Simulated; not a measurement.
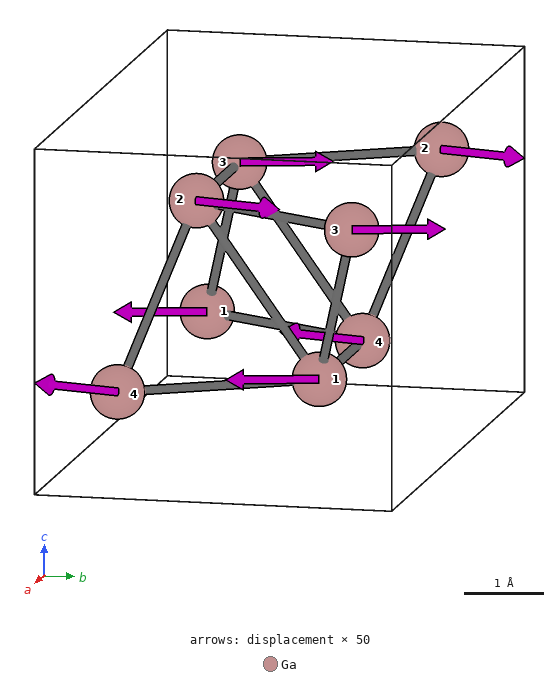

A relaxation of a crystal of Ga (built on the database_63 type). The starting structure is drawn; purple arrows show the displacements (the part carried along by the change of the cell is left out), 50 times their true length.

Style: ball-and-stick. Shown: the conventional cell (2 times the calculation's cell), slightly off an axis. Lengths and directions refer to the drawn axes.

Case: structure listed in a database for this formula (Cmcm, No. 63).

The calculation used DFT r2SCAN, scalar-relativistic, plane waves, PAW. Set-up: plane-wave cutoff 500 eV; k-point mesh 12 × 12 × 10; occupations gaussian; smearing width 0.1 eV; no spin polarisation; cell and atoms relaxed; force threshold 0.01 eV/Å; at most 80 steps.

Q: Describe the change and its energy.

A: The largest moves relative to the cell, 0.024 Å, are those of Ga1, Ga2, Ga3 and Ga4. Ga2 goes roughly along [1 3 0]. The volume changes by +0.6 %, with a 7.634 → 7.605 Å (−0.4 %), b 4.653 → 4.602 Å (−1.1 %), c 4.488 → 4.581 Å (+2.1 %). Among the contacts that change: Ga1–Ga3 2.711 → 2.752 Å, Ga1–Ga4 2.684 → 2.653 Å. The space group stays Cmcm (No. 63). After 4 accepted moves (7 points after the start) the energy has fallen by 7.6 meV per cell of the calculation. Largest force component: 0.033 eV/Å at the start, 0.00063 eV/Å at the end. Pressure: 0.20 GPa at the start and 0.00 GPa at the end. The line search rejected the trial steps at points 2, 4 of the run, counted from 0. At 1 point the geometry stayed and the basis and grid were re-selected for the new cell (energy shift of 0.2 meV per cell of the calculation at most each time). The run took about 5 core-minutes on a shared host.
